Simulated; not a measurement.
SiO₂: single-point calculation

System: SiO₂ (P1, 6 atoms in the cell).
Method: DFT LDA, scalar-relativistic, plane waves, PAW, PAW set soft_1, no spin polarisation.

The structure derives from a Materials Project entry. Figures and captions count atoms from 1; the log counts them from 0 in places.

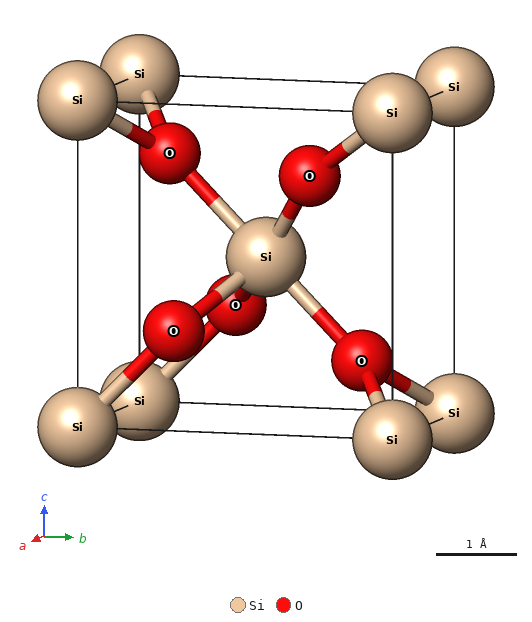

The structure as given in the input (ball-and-stick view of the cell of the calculation, set on other vectors, seen slightly off an axis).

### The input
```yaml
crystal:
  lattice:
    - [4.1548619926, 0.0, 0.0]
    - [0.0, 4.1548619926, 0.0]
    - [0.0, 0.0, 2.6614337312]
  atoms:
    - { symbol: Si, position: [0.5, 0.5, 0.5] }
    - { symbol: Si, position: [0.0, 0.0, 0.0] }
    - { symbol: O, position: [0.6944352006, 0.7781924952, -0.2179276505] }
    - { symbol: O, position: [0.1944352006, 0.8055647994, 0.5] }
    - { symbol: O, position: [0.3055647994, 0.3055647994, 0.0] }
    - { symbol: O, position: [0.8055647994, 0.1944352006, 0.5] }
basis:
  ecutwfc: 420
kpoints:
  mp_grid: { grid: [6, 6, 8] }
hamiltonian:
  xc: lda
  pseudopotentials: { kind: paw, paw: { folder: soft_1 } }
scf:
  occupations: { method: gaussian, width: 0.05 }
output:
  forces: true
  stress: true
  eigenvalues: true
  write_density: true
  write_potential: true
  elf: true
  volumetric_format: npy
```

Run on 2 threads of Arm Neoverse N1, 98 GiB of memory available, shared host.

Command:
```bash
dft run input.yaml --threads 2 --pin off --max-ram 4096MiB --backend cpu --events-out ev --progress --plain --runs-dir out
```

### Log
```
Warning: [file] the record states the generating functional pbe (its physics header spells it `PBE`), which answers neither for hamiltonian.xc's functional nor for the lda family's — results may be inconsistent (PPs are generated against a specific XC)
Warning: [file] the record states the generating functional pbe (its physics header spells it `PBE`), which answers neither for hamiltonian.xc's functional nor for the lda family's — results may be inconsistent (PPs are generated against a specific XC)
Engine: dft, aarch64-unknown-linux-gnu
Pseudopotentials: kind: paw
Pseudopotential: Si, paw, valence charge 4, recommended cutoff 420 eV (normal), [file]
Pseudopotential: O, paw, valence charge 6, recommended cutoff 420 eV (normal), [file]
Functional definition: SPW92
  exchange = slater_x
  correlation = pw_c
Crystal: 6 atoms, lattice volume = 45.944 Å³
Basis set: ecut = 420 eV, 913 PW (Γ)
Bands: 22, of which v1, the nominal top of the filled ones, is band 16 counted from 1 (15 counted from 0)
Symmetry: 1 space group operations
Space group: P1 (ITA 1), of the structure as read, at distance tolerance 3.6e-5 Å
k-points: 148 of 288 (time reversal used)
Non-local potential: Si, projectors of the file, l = 0: 2, l = 1: 2, l = 2: 1
Non-local potential: O, projectors of the file, l = 0: 2, l = 1: 2, l = 2: 1
PAW form: soft (Blöchl's): semilocal exchange-correlation on the pseudo side does not see the compensation charge
PAW frozen core: Si, regenerated for the run's functional, and the local potential with it (the file was generated under x = pbe(κ = 0.804, μ = 0.2195149727645171), c = pbe(β = 0.06672455060314922))
PAW frozen core: O, regenerated for the run's functional, and the local potential with it (the file was generated under x = pbe(κ = 0.804, μ = 0.2195149727645171), c = pbe(β = 0.06672455060314922))
PAW one-centre angular grid: Si, 110 points (default); XC on 64 Gauss nodes
PAW one-centre angular grid: O, 110 points (default); XC on 64 Gauss nodes
Initial density: superposition of atomic densities (chi_scale 0.1, normalization cell, long waves kept (reshape's long-wave potential 0.02 eV rms))
Initial wavefunctions: pseudopotential atomic-orbital guess
Functional: x = slater, c = lda
SCF iter   1: F=—  HF=-3444.978896 eV  |F-HF|=—  |Δ(HF+E_count)|=         —  Δρ=1.51e-1  dr2=8.59e0  ethr=3.10e-3  ⟨swp⟩=6.0  Hψ=18237  notcnv=0  defer=33
preconditioner: auto → none  [insulator: Δε(μ)=5.226 eV  Ē_g=18.895 eV  σ=0.050 eV  W_gap=1.00  n_scr=10 (ndim 8)  ℏωp=31.0 eV  f_vac=0.000  D(μ)=0.00/eV (n_scr^D=0)  ε∞_Penn≈3.7]
SCF iter   2: F=—  HF=-3442.493114 eV  |F-HF|=—  |Δ(HF+E_count)|=    2.49e0  Δρ=4.00e-2  dr2=3.24e-1  ethr=3.10e-3  ⟨swp⟩=3.0  Hψ=8105  notcnv=0  defer=234
SCF iter   3: F=—  HF=-3442.455503 eV  |F-HF|=—  |Δ(HF+E_count)|=   3.76e-2  Δρ=1.54e-2  dr2=4.26e-2  ethr=1.01e-3  ⟨swp⟩=2.0  Hψ=3724  notcnv=0  defer=234
SCF iter   4: F=—  HF=-3442.455264 eV  |F-HF|=—  |Δ(HF+E_count)|=   2.39e-4  Δρ=1.04e-3  dr2=5.71e-4  ethr=1.33e-4  ⟨swp⟩=3.0  Hψ=5600  notcnv=0  defer=234
SCF iter   5: F=—  HF=-3442.455133 eV  |F-HF|=—  |Δ(HF+E_count)|=   1.31e-4  Δρ=2.86e-4  dr2=1.39e-5  ethr=1.78e-6  ⟨swp⟩=2.0  Hψ=4796  notcnv=0  defer=234
SCF iter   6: F=—  HF=-3442.455138 eV  |F-HF|=—  |Δ(HF+E_count)|=   4.57e-6  Δρ=6.25e-5  dr2=7.46e-7  ethr=4.36e-8  ⟨swp⟩=2.0  Hψ=5186  notcnv=0  defer=234
SCF iter   7: F=-3442.455138 eV  HF=-3442.455138 eV  |F-HF|=8.22e-9  |Δ(HF+E_count)|=   4.56e-8  Δρ=1.09e-5  dr2=2.11e-8  ethr=3.13e-10  ⟨swp⟩=15.9  Hψ=27582  notcnv=0
SCF 1 converged in 7 iterations: F = -3442.455138 eV  dr2 = 2.11e-8
  greatest PAW one-centre occupation: 0.869 electrons in one spin orbital (limit 2), on the O atom at site 2 (counted from 0), in its partial waves of l = 0
SCF converged after 7 iterations
Free energy (F): -3442.455138 eV
Harris-Foulkes:  -3442.455138 eV  (|F-HF|=8.22e-9)
Internal energy: -3442.455138 eV  (E = F + TS)
E sigma→0 (E₀):  -3442.455138 eV
Fermi energy:    13.144873 eV
--- Per-component energies (eV) ---
  E_band       = 65.482463
  E_kinetic    = 789.082550
  E_local      = -1233.216872  (includes V_loc(G=0)·N_el)
  E_nonlocal   = 262.327575
  E_hartree    = 452.285955
  E_xc         = -401.272833
  E_vxc        = -468.686381  (∫ρ·V_xc dr)
  E_paw        = -1582.292451  (= ΣΔE_a)
  E_vpaw       = -188.599682  (= ΣTr[D̂ρ^β])
  E_aug_tail   = 0.003274  (compensation charges beyond the density's cutoff)
  E_ewald      = -1729.928683
  E_core_change = 0.556347  (= ΣΔE_core)
  E_smearing   = -0.000000  (= −TS)
  E_closure    = -0.000000  (closes the sum)
  Σ components = -3442.455138   (vs F -3442.455138, Δ=0.00e0)
--- Forces (eV/Å), atoms counted from 1 ---
  atom   1  Si    -1.06344491    -0.95985837    -0.45611174
  atom   2  Si     0.61630557     0.27368357    -0.03751436
  atom   3  O     -1.39825045    -5.41139032     5.58215114
  atom   4  O      0.10261989    -0.16747036    -2.22380284
  atom   5  O      1.13298351     1.16946085    -0.00622155
  atom   6  O      0.60977623     5.09557972    -2.85849023
  max |Σ_I F_I| component: 1.04e-5 eV/Å
--- Stress (GPa, compression-positive) ---
       20.583520      12.224938      -6.033879
       12.224936      19.839314     -11.934611
       -6.033880     -11.934611       7.932466
  P = ⅓ Tr σ = 16.1184 GPa (161.184 kbar)
--- Band table (eV; the first three rows and the last of 148) ---
  k-point 0: bands = ["-12.1637", "-8.7898", "-8.2171", "-7.0818", "-0.9451", "2.9922", "3.6191", "3.9987", "5.2930", "5.9117", "7.3185", "7.4914", "7.9676", "9.6098", "10.5101", "11.3005", "14.9893", "17.6152", "18.6221", "18.9038", "20.2099", "21.9537"]
  k-point 1: bands = ["-11.9608", "-8.7047", "-8.1056", "-7.0393", "-0.8452", "3.0700", "3.8180", "4.1474", "4.5386", "5.6037", "6.6299", "6.7910", "7.7357", "9.4483", "10.2798", "11.1617", "15.5677", "18.5814", "19.0507", "19.6434", "20.4329", "21.6275"]
  k-point 2: bands = ["-11.3855", "-8.5372", "-7.8176", "-6.9745", "-0.6053", "3.0426", "3.3761", "4.3287", "4.4900", "4.6620", "5.2479", "6.0046", "6.7919", "8.9297", "9.7664", "10.7604", "16.4411", "19.2158", "20.4727", "21.0121", "21.3992", "21.7766"]
  k-point 147: bands = ["-9.1624", "-8.6527", "-8.0701", "-7.3766", "-0.5554", "0.0836", "2.1079", "2.4315", "4.5264", "5.8721", "6.3107", "6.6407", "8.5009", "8.7790", "9.1294", "9.8572", "15.6462", "17.6688", "20.2034", "20.6116", "21.5875", "21.8897"]
```

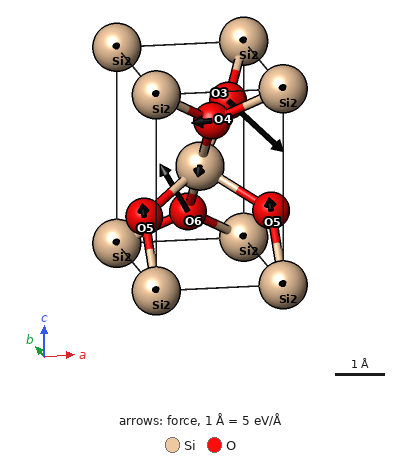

Forces on the atoms as black arrows (ball-and-stick view of the cell of the calculation, set on other vectors, seen slightly off an axis; atoms are numbered from 1 in the order of the input). The largest act on O3 (7.90 eV/Å); O6 (5.87 eV/Å). The geometry is not a stationary point of this energy.

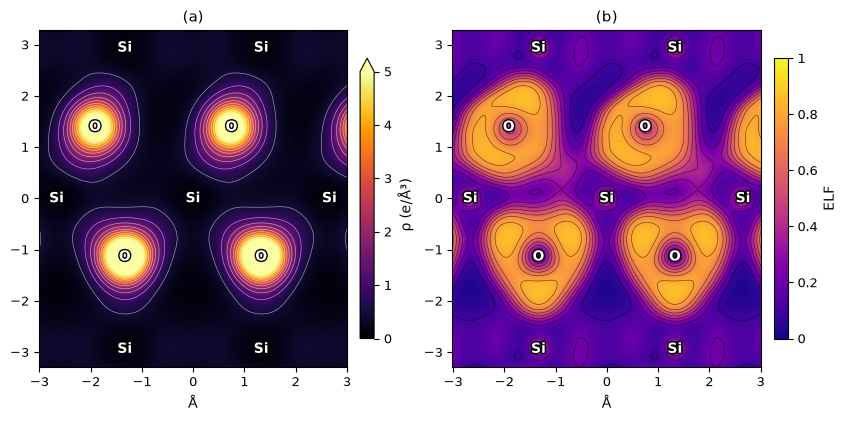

(a) valence charge density (pseudo); (b) electron localisation function on the (011̄) plane of the conventional cell. Atoms in the plane: Si and O. Si–O (1.67 Å): the density is about 1.1 e/Å³ at the midpoint; the ELF peaks at about 0.85 between the atoms (a polar covalent bond). Away from the nuclei the density in this plane falls to 0.1 e/Å³ at its lowest. Core electrons are frozen (PAW), so the fields are smoothed inside the atomic spheres.

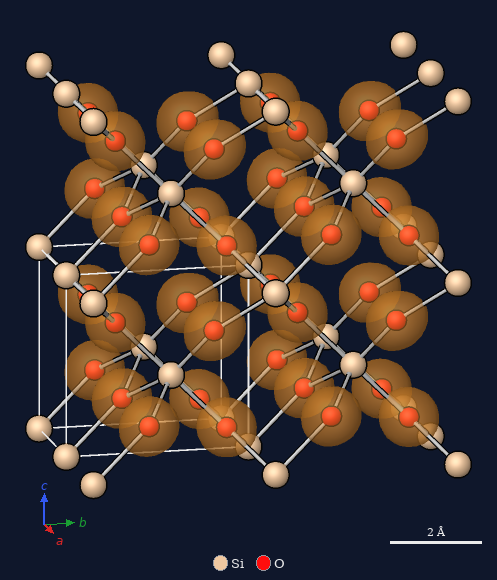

Isosurface of the valence pseudo-density at 1.5 e/Å³ (orange), seen slightly off an axis. Sticks mark near contacts. The outline is the cell set on symmetry axes. At this value the density breaks into separate islands; it holds about 50 % of the electrons treated as valence. It is pinched off along the Si–O (1.60 Å), Si–O (1.67 Å), Si–O (1.75 Å) and Si–O (1.80 Å) contacts. On the grid the lowest density along these lines, outside the cores, is 1.1 e/Å³ (Si–O, 1.60 Å), 0.87 e/Å³ (Si–O, 1.67 Å), 0.69 e/Å³ (Si–O, 1.75 Å) and 0.61 e/Å³ (Si–O, 1.80 Å).

### Results in brief

| quantity | value |
| --- | --- |
| outcome | converged |
| space group (tolerance 0.01 Å) | P1 (1) |
| electrons treated | 32 |
| free energy | −3442.4551 eV |
| Fermi energy | 13.145 eV |
| gap on the k-point mesh | 3.69 eV |
| pressure | 16.12 GPa |
| largest force (length of the vector) | 7.899 eV/Å |
| wall time | 20 s (CPU time 40 s) |
| peak memory | 0.41 GiB |

### Remarks

The program warns: the PAW datasets were made with another functional.
